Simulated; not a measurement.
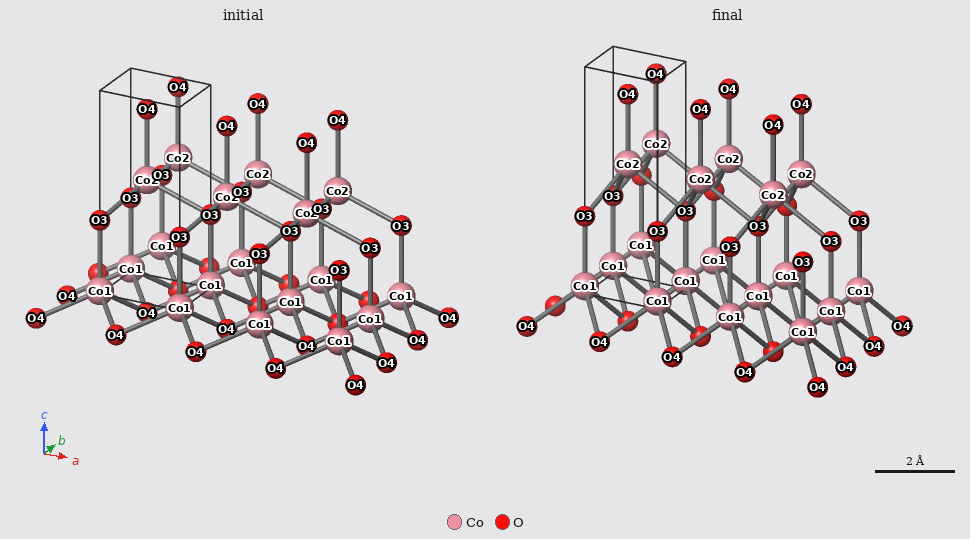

The structure of solid CoO (set up in P6_3mc) before (left) and after (right) a relaxation, at one scale.

Style: ball-and-stick. Shown: the cell of the calculation, repeated 3 × 2 × 1 with one cell outlined, slightly off an axis.

Method: DFT LDA, scalar-relativistic, plane waves, PAW. (plane-wave cutoff 420 eV; k-point mesh 18 × 18 × 8; occupations gaussian; smearing width 0.1 eV; collinear spin; cell and atoms relaxed; force threshold 0.005 eV/Å; at most 80 steps)

> What changed between the two?

The largest moves relative to the cell, 0.12 Å, are those of Co1, Co2, O3 and O4. O4 goes along −c. Largest moves by element: O 0.12 Å, Co 0.12 Å. The drawn cell changes as follows: a = b 2.914 → 2.652 Å (−9.0 %), c 5.289 → 5.907 Å (+11.7 %); the volume changes by −7.5 %. Among the contacts that change: Co1–O4 1.865 → 1.906 Å, Co1–O3 1.839 → 1.818 Å. Among the angles between lasting bonds that change: O4–Co1–O4 102.7° → 88.2°, Co2–O3–Co2 102.7° → 88.2°, O3–Co1–O4 115.6° → 126.6°. The space group stays P6_3mc (No. 186). Over 13 accepted moves (18 points after the start) the energy falls by 71.6 meV per atom. Largest force component: 0.047 eV/Å at the start, under 0.0001 eV/Å at the end. The pressure goes from 1.05 to 0.00 GPa. The line search rejected the trial steps at points 5, 9 of the run, counted from 0. The SCF was repeated 3 times at an unchanged geometry on a basis and grid sized afresh for the cell, which shifted the energy by 7.5 meV per atom at most.

Cost: a run of the LDA cell relaxation behind this (4 atoms in its input) took 88 s (wall time) on 2 threads of AMD EPYC 9R45 (Zen 5), with a peak memory of 0.76 GiB. Command: `dft run input.yaml --threads 2 --pin off --max-ram 6144MiB --backend cpu --events-out ev --progress --plain --runs-dir out`. The host was shared, and the program was a development build.
